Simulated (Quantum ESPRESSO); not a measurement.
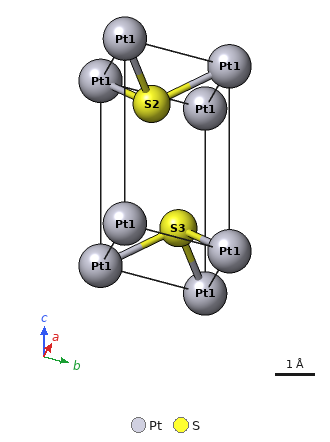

Figure 1. The structure (ball-and-stick view of the cell of the calculation, seen at an oblique angle; atoms are numbered from 1 in the order of the input). An atom can appear more than once, as a periodic image. Near neighbours in the periodic cell (some may lie outside the picture): Pt has 6 S at 2.34 Å; S has 3 Pt at 2.34 Å.

## Relaxation of cell and atoms, with input and output: PtS₂ (part 1 of 2)

PtS₂ (P-3m1, 3 atoms in the cell), computed with Kohn-Sham DFT of a periodic cell, PBEsol, GBRV 1.5 PBEsol, no spin polarisation (Quantum ESPRESSO 7.5).

The structure derives from an entry of the Crystallography Open Database.

**Output**
```
This program is part of the open-source Quantum ESPRESSO suite
     for quantum simulation of materials; please cite
         "P. Giannozzi et al., J. Phys.:Condens. Matter 21 395502 (2009);
         "P. Giannozzi et al., J. Phys.:Condens. Matter 29 465901 (2017);
         "P. Giannozzi et al., J. Chem. Phys. 152 154105 (2020);
          URL
     in publications or presentations arising from this work. More details at

     Message from routine setup:
     using ibrav=0 with symmetry is DISCOURAGED, use correct ibrav instead

     K-points division:     npool     =       2
     Subspace diagonalization in iterative solution of the eigenvalue problem:
     a serial algorithm will be used

     G-vector sticks info
     --------------------
     sticks:   dense  smooth     PW     G-vecs:    dense   smooth      PW
     Sum        1111     559    163                42615    15071    2561

     Using Slab Decomposition

     bravais-lattice index     =            0
     lattice parameter (alat)  =       8.0000  a.u.
     unit-cell volume          =     369.6968 (a.u.)^3
     number of atoms/cell      =            3
     number of atomic types    =            2
     number of electrons       =        28.00
     number of Kohn-Sham states=           21
     kinetic-energy cutoff     =      45.0000  Ry
     charge density cutoff     =     360.0000  Ry
     scf convergence threshold =      6.0E-10
     mixing beta               =       0.5000
     number of iterations used =            8  plain     mixing
     energy convergence thresh.=      1.0E-05
     force convergence thresh. =      4.0E-04
     press convergence thresh. =      3.0E-01
     Exchange-correlation= SLA  PW   PSX  PSC
                           (   1   4  10   8   0   0   0)
     nstep                     =           40

     celldm(1)=   8.000000  celldm(2)=   0.000000  celldm(3)=   0.000000
     celldm(4)=   0.000000  celldm(5)=   0.000000  celldm(6)=   0.000000

     crystal axes: (cart. coord. in units of alat)
               a(1) = (   0.836960   0.000000   0.000000 )
               a(2) = (  -0.418480   0.724828   0.000000 )
               a(3) = (   0.000000   0.000000   1.190244 )

     reciprocal axes: (cart. coord. in units 2 pi/alat)
               b(1) = (  1.194801  0.689818 -0.000000 )
               b(2) = (  0.000000  1.379637  0.000000 )
               b(3) = (  0.000000 -0.000000  0.840164 )

     PseudoPot. # 1 for Pt read from file:
     pt_pbesol_v1.4.uspp.F.UPF
     Pseudo is Ultrasoft + core correction, Zval = 16.0
     Generated by new atomic code, or converted to UPF format
     Using radial grid of  985 points,  6 beta functions with:
                l(1) =   0
                l(2) =   0
                l(3) =   1
                l(4) =   1
                l(5) =   2
                l(6) =   2
     Q(r) pseudized with  8 coefficients,  rinner =    1.300   1.300   1.300
                                                       1.300   1.300

     PseudoPot. # 2 for S  read from file:
     s_pbesol_v1.4.uspp.F.UPF
     Pseudo is Ultrasoft + core correction, Zval =  6.0
     Generated by new atomic code, or converted to UPF format
     Using radial grid of  907 points,  6 beta functions with:
                l(1) =   0
                l(2) =   0
                l(3) =   1
                l(4) =   1
                l(5) =   2
                l(6) =   2
     Q(r) pseudized with  8 coefficients,  rinner =    1.300   1.300   1.300
                                                       1.300   1.300

     atomic species   valence    mass     pseudopotential
     Pt               16.00   195.08400     Pt( 1.00)
     S                 6.00    32.06000     S ( 1.00)

     12 Sym. Ops., with inversion, found

   Cartesian axes

     site n.     atom                  positions (alat units)
         1        Pt     tau(   1) = (   0.0000000   0.0000000   0.0000000  )
         2        S      tau(   2) = (   0.4184799   0.2416095   0.9200586  )
         3        S      tau(   3) = (  -0.0000000   0.4832189   0.2701854  )

     number of k points=    50  Fermi-Dirac smearing, width (Ry)=  0.0037
                       cart. coord. in units 2pi/alat
        k(    1) = (   0.0000000   0.0000000   0.0000000), wk =   0.0049383
        k(    2) = (   0.0000000   0.0000000   0.1680328), wk =   0.0098765
        k(    3) = (   0.0000000   0.0000000   0.3360655), wk =   0.0098765
        k(    4) = (   0.0000000   0.1532930   0.0000000), wk =   0.0296296
        k(    5) = (   0.0000000   0.1532930   0.1680328), wk =   0.0296296
        k(    6) = (   0.0000000   0.1532930   0.3360655), wk =   0.0296296
        k(    7) = (   0.0000000   0.3065860   0.0000000), wk =   0.0296296
        k(    8) = (   0.0000000   0.3065860   0.1680328), wk =   0.0296296
        k(    9) = (   0.0000000   0.3065860   0.3360655), wk =   0.0296296
        k(   10) = (   0.0000000   0.4598790   0.0000000), wk =   0.0296296
        k(   11) = (   0.0000000   0.4598790   0.1680328), wk =   0.0296296
        k(   12) = (   0.0000000   0.4598790   0.3360655), wk =   0.0296296
        k(   13) = (   0.0000000   0.6131720   0.0000000), wk =   0.0296296
        k(   14) = (   0.0000000   0.6131720   0.1680328), wk =   0.0296296
        k(   15) = (   0.0000000   0.6131720   0.3360655), wk =   0.0296296
        k(   16) = (   0.1327556   0.2299395   0.0000000), wk =   0.0296296
        k(   17) = (   0.1327556   0.2299395   0.1680328), wk =   0.0592593
        k(   18) = (   0.1327556   0.2299395   0.3360655), wk =   0.0592593
        k(   19) = (   0.1327556   0.3832325   0.0000000), wk =   0.0592593
        k(   20) = (   0.1327556   0.3832325   0.1680328), wk =   0.0592593
        k(   21) = (   0.1327556   0.3832325   0.3360655), wk =   0.0592593
        k(   22) = (   0.1327556   0.5365255   0.0000000), wk =   0.0592593
        k(   23) = (   0.1327556   0.5365255   0.1680328), wk =   0.0592593
        k(   24) = (   0.1327556   0.5365255   0.3360655), wk =   0.0592593
        k(   25) = (   0.1327556   0.6898185   0.0000000), wk =   0.0296296
        k(   26) = (   0.1327556   0.6898185   0.1680328), wk =   0.0592593
        k(   27) = (   0.1327556   0.6898185   0.3360655), wk =   0.0592593
        k(   28) = (   0.2655113   0.4598790   0.0000000), wk =   0.0296296
        k(   29) = (   0.2655113   0.4598790   0.1680328), wk =   0.0592593
        k(   30) = (   0.2655113   0.4598790   0.3360655), wk =   0.0592593
        k(   31) = (   0.2655113   0.6131720   0.0000000), wk =   0.0592593
        k(   32) = (   0.2655113   0.6131720   0.1680328), wk =   0.0592593
        k(   33) = (   0.2655113   0.6131720   0.3360655), wk =   0.0592593
        k(   34) = (   0.3982669   0.6898185   0.0000000), wk =   0.0098765
        k(   35) = (   0.3982669   0.6898185   0.1680328), wk =   0.0197531
        k(   36) = (   0.3982669   0.6898185   0.3360655), wk =   0.0197531
        k(   37) = (   0.0000000   0.1532930  -0.1680328), wk =   0.0296296
        k(   38) = (   0.0000000   0.1532930  -0.3360655), wk =   0.0296296
        k(   39) = (   0.0000000   0.3065860  -0.1680328), wk =   0.0296296
        k(   40) = (   0.0000000   0.3065860  -0.3360655), wk =   0.0296296
        k(   41) = (   0.0000000   0.4598790  -0.1680328), wk =   0.0296296
        k(   42) = (   0.0000000   0.4598790  -0.3360655), wk =   0.0296296
        k(   43) = (   0.0000000   0.6131720  -0.1680328), wk =   0.0296296
        k(   44) = (   0.0000000   0.6131720  -0.3360655), wk =   0.0296296
        k(   45) = (  -0.1327556   0.3832325  -0.1680328), wk =   0.0592593
        k(   46) = (  -0.1327556   0.3832325  -0.3360655), wk =   0.0592593
        k(   47) = (  -0.1327556   0.5365255  -0.1680328), wk =   0.0592593
        k(   48) = (  -0.1327556   0.5365255  -0.3360655), wk =   0.0592593
        k(   49) = (  -0.2655113   0.6131720  -0.1680328), wk =   0.0592593
        k(   50) = (  -0.2655113   0.6131720  -0.3360655), wk =   0.0592593

     Dense  grid:    42615 G-vectors     FFT dimensions: (  45,  45,  60)

     Smooth grid:    15071 G-vectors     FFT dimensions: (  30,  30,  45)

     Check: negative core charge=   -0.000001

     Initial potential from superposition of free atoms

     starting charge      27.4999, renormalised to      28.0000

     negative rho (up, down):  1.820E-01 0.000E+00
     Starting wfcs are   20 randomized atomic wfcs +    1 random wfcs

     Self-consistent Calculation

     iteration #  1     ecut=    45.00 Ry     beta= 0.50
     Davidson diagonalization with overlap
     ethr =  1.00E-02,  avg # of iterations =  5.4

     negative rho (up, down):  1.683E-01 0.000E+00

     total energy              =    -257.60130818 Ry
     estimated scf accuracy    <       2.27488167 Ry

     iteration #  2     ecut=    45.00 Ry     beta= 0.50
     Davidson diagonalization with overlap
     ethr =  8.12E-03,  avg # of iterations =  2.0

     negative rho (up, down):  1.728E-01 0.000E+00

     total energy              =    -258.29062785 Ry
     estimated scf accuracy    <       2.54081535 Ry

     iteration #  3     ecut=    45.00 Ry     beta= 0.50
     Davidson diagonalization with overlap
     ethr =  8.12E-03,  avg # of iterations =  1.2

     negative rho (up, down):  1.717E-01 0.000E+00

     total energy              =    -258.64987992 Ry
     estimated scf accuracy    <       0.02279067 Ry

     iteration #  4     ecut=    45.00 Ry     beta= 0.50
     Davidson diagonalization with overlap
     ethr =  8.14E-05,  avg # of iterations =  6.2

     negative rho (up, down):  1.706E-01 0.000E+00

     total energy              =    -258.66192932 Ry
     estimated scf accuracy    <       0.00482058 Ry

     iteration #  5     ecut=    45.00 Ry     beta= 0.50
     Davidson diagonalization with overlap
     ethr =  1.72E-05,  avg # of iterations =  3.2

     negative rho (up, down):  1.708E-01 0.000E+00

     total energy              =    -258.66275207 Ry
     estimated scf accuracy    <       0.00024113 Ry

     iteration #  6     ecut=    45.00 Ry     beta= 0.50
     Davidson diagonalization with overlap
     ethr =  8.61E-07,  avg # of iterations =  5.4

     negative rho (up, down):  1.708E-01 0.000E+00

     total energy              =    -258.66283715 Ry
     estimated scf accuracy    <       0.00000739 Ry

     iteration #  7     ecut=    45.00 Ry     beta= 0.50
     Davidson diagonalization with overlap
     ethr =  2.64E-08,  avg # of iterations =  4.1

     negative rho (up, down):  1.708E-01 0.000E+00

     total energy              =    -258.66284247 Ry
     estimated scf accuracy    <       0.00000044 Ry

     iteration #  8     ecut=    45.00 Ry     beta= 0.50
     Davidson diagonalization with overlap
     ethr =  1.59E-09,  avg # of iterations =  2.8

     negative rho (up, down):  1.708E-01 0.000E+00

     total energy              =    -258.66284263 Ry
     estimated scf accuracy    <       0.00000003 Ry

     iteration #  9     ecut=    45.00 Ry     beta= 0.50
     Davidson diagonalization with overlap
     ethr =  9.32E-11,  avg # of iterations =  3.5

     negative rho (up, down):  1.708E-01 0.000E+00

     total energy              =    -258.66284264 Ry
     estimated scf accuracy    <          3.3E-09 Ry

     iteration # 10     ecut=    45.00 Ry     beta= 0.50
     Davidson diagonalization with overlap
     ethr =  1.18E-11,  avg # of iterations =  2.4

     negative rho (up, down):  1.708E-01 0.000E+00

     total energy              =    -258.66284264 Ry
     estimated scf accuracy    <          1.2E-09 Ry

[... 141 further cycles ...]
     iteration #  3     ecut=    45.00 Ry     beta= 0.50
     Davidson diagonalization with overlap
     ethr =  8.48E-03,  avg # of iterations =  1.3

     negative rho (up, down):  1.715E-01 0.000E+00

     total energy              =    -258.65614444 Ry
     estimated scf accuracy    <       0.02824270 Ry

     iteration #  4     ecut=    45.00 Ry     beta= 0.50
     Davidson diagonalization with overlap
     ethr =  1.01E-04,  avg # of iterations =  3.7

     negative rho (up, down):  1.709E-01 0.000E+00

     total energy              =    -258.66750130 Ry
     estimated scf accuracy    <       0.00357062 Ry

     iteration #  5     ecut=    45.00 Ry     beta= 0.50
     Davidson diagonalization with overlap
     ethr =  1.28E-05,  avg # of iterations =  3.4

     negative rho (up, down):  1.710E-01 0.000E+00

     total energy              =    -258.66803328 Ry
     estimated scf accuracy    <       0.00011430 Ry

     iteration #  6     ecut=    45.00 Ry     beta= 0.50
     Davidson diagonalization with overlap
     ethr =  4.08E-07,  avg # of iterations =  4.9

     negative rho (up, down):  1.710E-01 0.000E+00

     total energy              =    -258.66807329 Ry
     estimated scf accuracy    <       0.00000264 Ry

     iteration #  7     ecut=    45.00 Ry     beta= 0.50
     Davidson diagonalization with overlap
     ethr =  9.45E-09,  avg # of iterations =  4.1

     negative rho (up, down):  1.711E-01 0.000E+00

     total energy              =    -258.66807529 Ry
     estimated scf accuracy    <       0.00000058 Ry

     iteration #  8     ecut=    45.00 Ry     beta= 0.50
     Davidson diagonalization with overlap
     ethr =  2.07E-09,  avg # of iterations =  1.9

     negative rho (up, down):  1.711E-01 0.000E+00

     total energy              =    -258.66807541 Ry
     estimated scf accuracy    <       0.00000002 Ry

     iteration #  9     ecut=    45.00 Ry     beta= 0.50
     Davidson diagonalization with overlap
     ethr =  8.36E-11,  avg # of iterations =  3.8

     negative rho (up, down):  1.711E-01 0.000E+00

     total energy              =    -258.66807542 Ry
     estimated scf accuracy    <          3.8E-09 Ry

     iteration # 10     ecut=    45.00 Ry     beta= 0.50
     Davidson diagonalization with overlap
     ethr =  1.36E-11,  avg # of iterations =  2.3

     negative rho (up, down):  1.711E-01 0.000E+00

     total energy              =    -258.66807542 Ry
     estimated scf accuracy    <          1.2E-09 Ry

     iteration # 11     ecut=    45.00 Ry     beta= 0.50
     Davidson diagonalization with overlap
     ethr =  4.30E-12,  avg # of iterations =  1.5

     negative rho (up, down):  1.711E-01 0.000E+00

     total energy              =    -258.66807542 Ry
     estimated scf accuracy    <          6.9E-12 Ry

     iteration # 12     ecut=    45.00 Ry     beta= 0.50
     Davidson diagonalization with overlap
     ethr =  1.00E-13,  avg # of iterations =  4.2

     negative rho (up, down):  1.711E-01 0.000E+00

     End of self-consistent calculation

          k = 0.0000 0.0000 0.0000 (  1801 PWs)   bands (ev):

   -42.2740 -42.2740 -42.1592  -4.0291  -0.6249   4.2990   4.7563   4.7563
     7.6419   7.6419   9.4817  10.3642  10.3642  11.9001  13.2901  13.2901
    15.5435  16.9019  19.2041  19.2041  24.0958

          k =-0.0000-0.0000 0.1787 (  1795 PWs)   bands (ev):

   -42.2740 -42.2740 -42.1593  -3.8629  -1.0690   4.7747   4.7747   4.8928
     7.6229   7.6229   9.3620  10.1985  10.1985  11.2917  13.6060  13.6060
    15.9182  17.5878  19.0982  19.0982  22.8742

          k =-0.0000-0.0000 0.3573 (  1789 PWs)   bands (ev):

   -42.2740 -42.2740 -42.1593  -3.4784  -1.8187   4.8049   4.8049   5.9956
     7.5955   7.5955   8.8485   9.9608   9.9608  10.5569  14.1435  14.1435
    16.8113  18.5282  18.7873  18.7873  21.8931

          k = 0.0000 0.1522 0.0000 (  1797 PWs)   bands (ev):

   -42.2764 -42.2746 -42.1589  -3.8699  -0.7346   4.4696   4.8601   4.9186
     7.4037   7.5248   9.0768  10.1966  10.3090  11.5902  13.1180  13.3019
    16.3734  17.4995  18.9222  19.6647  22.2067

          k = 0.0000 0.1522 0.1787 (  1799 PWs)   bands (ev):

   -42.2764 -42.2746 -42.1590  -3.7085  -1.1159   4.5742   4.8489   5.3397
     7.3100   7.5313   9.0138   9.8431  10.4302  11.6577  13.0362  13.3355
    16.5830  17.5514  19.0866  20.0375  21.1872

          k = 0.0000 0.1522 0.3573 (  1810 PWs)   bands (ev):

   -42.2764 -42.2746 -42.1590  -3.3271  -1.8092   4.6860   4.8823   6.1260
     7.2840   7.4764   8.9863   9.3045  10.2026  11.2710  13.5143  13.5379
    17.1419  17.8260  19.5116  19.7057  20.4851

          k = 0.0000 0.3043 0.0000 (  1797 PWs)   bands (ev):

   -42.2825 -42.2762 -42.1581  -3.4216  -1.0014   4.9090   5.1263   5.3567
     6.5938   7.3298   8.4313   9.9006   9.9744  10.7286  13.2020  13.5103
    16.9902  18.3812  19.5816  20.4115  20.6199

          k = 0.0000 0.3043 0.1787 (  1790 PWs)   bands (ev):

   -42.2825 -42.2762 -42.1582  -3.2871  -1.2166   4.5277   5.0707   5.9556
     6.3594   7.3888   8.4582  10.0160  10.2872  11.6178  12.4887  12.8524
    16.4610  17.9352  19.7127  21.0114  21.3693

          k = 0.0000 0.3043 0.3573 (  1800 PWs)   bands (ev):

   -42.2825 -42.2762 -42.1582  -2.9272  -1.7611   4.5128   5.0862   5.9406
     6.8190   7.3213   8.5213  10.0988  10.3435  11.2168  12.4587  12.8599
    16.4550  18.1436  19.7687  21.0089  21.1707

          k = 0.0000 0.4565 0.0000 (  1798 PWs)   bands (ev):

   -42.2894 -42.2779 -42.1573  -2.7823  -1.3185   4.9488   5.4060   5.7453
     6.2994   7.3497   8.1089   9.3192   9.3638   9.8569  13.0457  13.9097
    16.8513  18.7725  19.7515  19.7908  20.5902

          k = 0.0000 0.4565 0.1787 (  1807 PWs)   bands (ev):
```

Run time: the PBEsol cell relaxation behind this (3 atoms in its input) took 5.4 min of wall time on 2 MPI ranks of Arm Neoverse V2. The command was `OMP_NUM_THREADS=1 mpirun -n 2 pw.x -nk 2 -in pw.in > pw.out`. The host was shared with other jobs.
